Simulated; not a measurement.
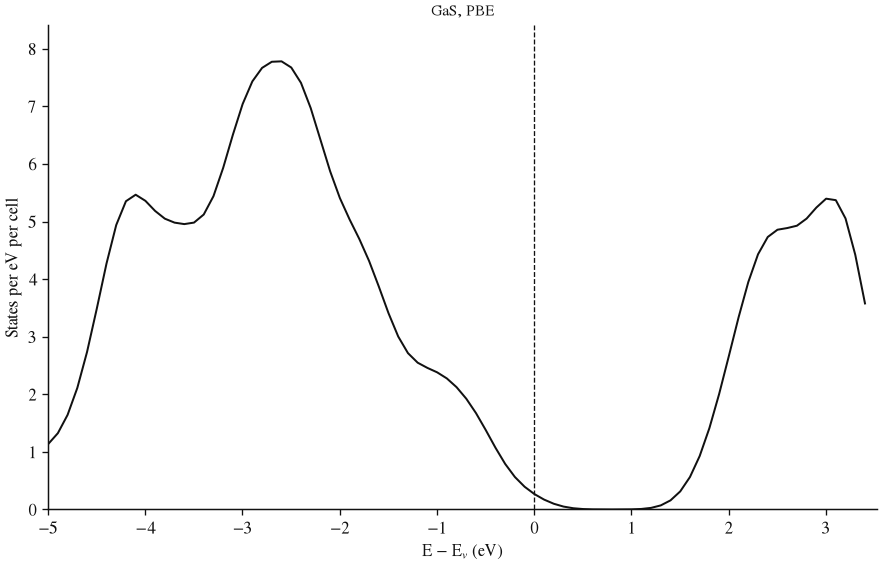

Density of states. Energies are counted from the top of the valence band. The DOS curve is built from the levels of the k mesh with Gaussians 0.55 eV wide, which also blur the band edges; ripples of that width can come from the mesh.

System: GaS, space group P6_3/mmc (No. 194), 8 atoms in the cell, relaxed with r2SCAN+rVV10; a = 3.580 Å, c = 15.563 Å (hexagonal axes).

Method: PBE, built-in PAW set, no spin polarisation, no spin-orbit coupling, 12×12×2 k mesh, 420 eV cutoff, Fermi-Dirac smearing of 0.02 eV.

### Is there a gap at the Fermi level, and how wide?

There is a gap; over the k points computed it is 1.62 eV (indirect; the smallest direct gap on the k mesh is 1.76 eV).

### Where is the tallest peak of the filled states in the window?

Within the window shown, the tallest peak of the filled states lies 2.6 eV under the valence-band top, at about 7.8 states per eV and cell.

LDA, GGA and most meta-GGA functionals understate gaps. The cell is at 3 GPa in this functional.

The PBE band structure behind this (8 atoms in its input) took 10 s of wall time on 4 threads of Arm Neoverse V1. The command was `dft run input.yaml --threads 4 --pin off --max-ram 7372MiB --backend cpu --events-out ev --progress --plain --runs-dir out`. The host was shared, so the time is rough. The program was a development build.
